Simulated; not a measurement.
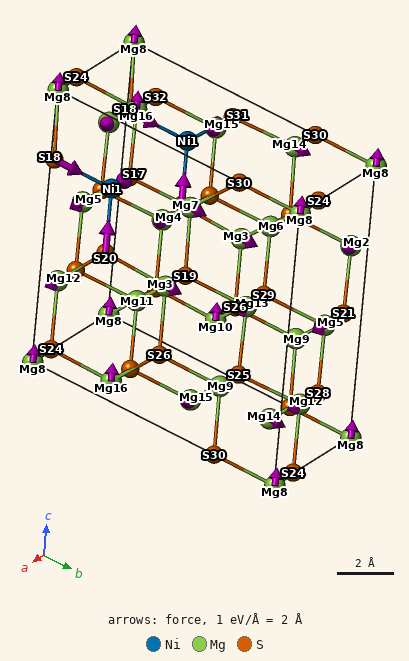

Starting geometry of a defect cell of composition Mg₁₅NiS₁₆ (cell charge +1) with the computed forces as purple arrows. The picture is a ball-and-stick view of the cell of the calculation, seen slightly off an axis.

Case: Ni on a Mg site (a), charge +1, atoms relaxed at the host's cell.

The calculation used DFT PBE, scalar-relativistic, plane waves, PAW.

Input file:
```yaml
crystal:
  lattice:
    - [5.6972139921, 5.6972139921, 5.6972139921]
    - [-5.6972139921, -5.6972139921, 5.6972139921]
    - [5.6972139921, -5.6972139921, -5.6972139921]
  atoms:
    - { symbol: Ni, position: [0.0, 0.25, 0.75], spin: 2.0 }
    - { symbol: Mg, position: [0.2486954226, 0.0034377209, 0.75] }
    - { symbol: Mg, position: [0.0, 0.4986954226, 0.5034377209] }
    - { symbol: Mg, position: [0.2486954226, 0.25, 0.5034377209] }
    - { symbol: Mg, position: [0.5047422984, 0.0013045774, 0.5013045774] }
    - { symbol: Mg, position: [0.5, 0.75, 0.75] }
    - { symbol: Mg, position: [0.7534377209, 0.4986954226, 0.75] }
    - { symbol: Mg, position: [0.0, 0.0034377209, -0.0013045774] }
    - { symbol: Mg, position: [0.0, 0.75, 0.25] }
    - { symbol: Mg, position: [0.2465622791, 0.4965622791, 0.2452577016] }
    - { symbol: Mg, position: [0.5, 0.25, 0.25] }
    - { symbol: Mg, position: [0.7513045774, 0.0013045774, 0.2547422984] }
    - { symbol: Mg, position: [0.7513045774, 0.7547422984, 0.5013045774] }
    - { symbol: Mg, position: [0.2465622791, 0.7452577016, -0.0034377209] }
    - { symbol: Mg, position: [0.4952577016, 0.4965622791, -0.0034377209] }
    - { symbol: Mg, position: [0.7534377209, 0.25, -0.0013045774] }
    - { symbol: S, position: [0.7641558189, 0.25, 0.75] }
    - { symbol: S, position: [0.0, 0.0141558189, 0.75] }
    - { symbol: S, position: [0.750314364, 0.5025082566, 0.500314364] }
    - { symbol: S, position: [0.0, 0.25, 0.5141558189] }
    - { symbol: S, position: [0.2525082566, 0.000314364, 0.500314364] }
    - { symbol: S, position: [0.249685636, 0.7521938926, 0.75] }
    - { symbol: S, position: [0.5021938926, 0.499685636, 0.75] }
    - { symbol: S, position: [0.750314364, 0.000314364, 0.0025082566] }
    - { symbol: S, position: [0.7474917434, 0.7478061074, 0.2478061074] }
    - { symbol: S, position: [0.0, 0.499685636, 0.2521938926] }
    - { symbol: S, position: [0.249685636, 0.25, 0.2521938926] }
    - { symbol: S, position: [0.4978061074, -0.0025082566, 0.2478061074] }
    - { symbol: S, position: [0.4978061074, 0.7478061074, 0.4974917434] }
    - { symbol: S, position: [0.0, 0.7521938926, -0.000314364] }
    - { symbol: S, position: [0.2358441811, 0.4858441811, -0.0141558189] }
    - { symbol: S, position: [0.5021938926, 0.25, -0.000314364] }
  host:
    lattice:
      - [0.0, 2.848606996, 2.848606996]
      - [2.848606996, 0.0, 2.848606996]
      - [2.848606996, 2.848606996, 0.0]
    atoms:
      - { symbol: Mg, position: [0.0, 0.0, 0.0] }
      - { symbol: S, position: [0.75, 0.75, 0.75] }
total_charge: 1
basis:
  ecutwfc: 420
  xc_grid: 2
kpoints:
  mp_grid: { grid: [2, 2, 2], shift: [0.5, 0.5, 0.5] }
hamiltonian:
  xc: pbe
scf:
  occupations: { method: gaussian, width: 0.01 }
output:
  forces: true
  stress: false
  eigenvalues: true
  populations: true
  charged_corrections:
    defect_position: [0.0, 0.25, 0.75]
    epsilon: [[6.7205, 0.0, 0.0], [0.0, 6.7205, 0.0], [0.0, 0.0, 6.7205]]
  write_density: true
  write_potential: true
  elf: true
  volumetric_format: npy
magnetization:
  spin_polarized: true
relax:
  adjacent_minimum: "off"
  f_tol: 0.025
  max_steps: 45
```

Command:
```bash
dft run input.yaml --threads 4 --pin off --max-ram 6144MiB --backend cpu --events-out ev --progress --plain --runs-dir out
```

What follows when this structure is relaxed?

Answer. It isn't relaxed: the largest force vector, on S atoms, is 0.60 eV/Å. The atoms end up moving mostly along the starting forces (cosine between the two patterns 0.93). The largest moves, 0.055 Å, are those of S17, S18, S20 and S31. S20 goes along +c. By element the largest moves are S 0.055 Å, Mg 0.039 Å. Ni stays in place. The cell stays as it was. Some distances before and after: Mg10–S31 2.491 → 2.549 Å, Ni1–S17 2.327 → 2.272 Å, Mg10–S26 2.467 → 2.452 Å, Mg10–S29 2.483 → 2.473 Å. After 2 accepted moves (3 points after the start) the energy has fallen by 0.137 eV per cell of the calculation. The largest force component goes from 0.35 to 0.009 eV/Å. 1 step only repeated the SCF at the same geometry. Cost: 2.2 min on 4 threads of Arm Neoverse V1, on a shared host, peak memory 2.5 GiB.

Limits of the set-up: the cell is charged, on a uniform background, and energies carry no finite-size correction.
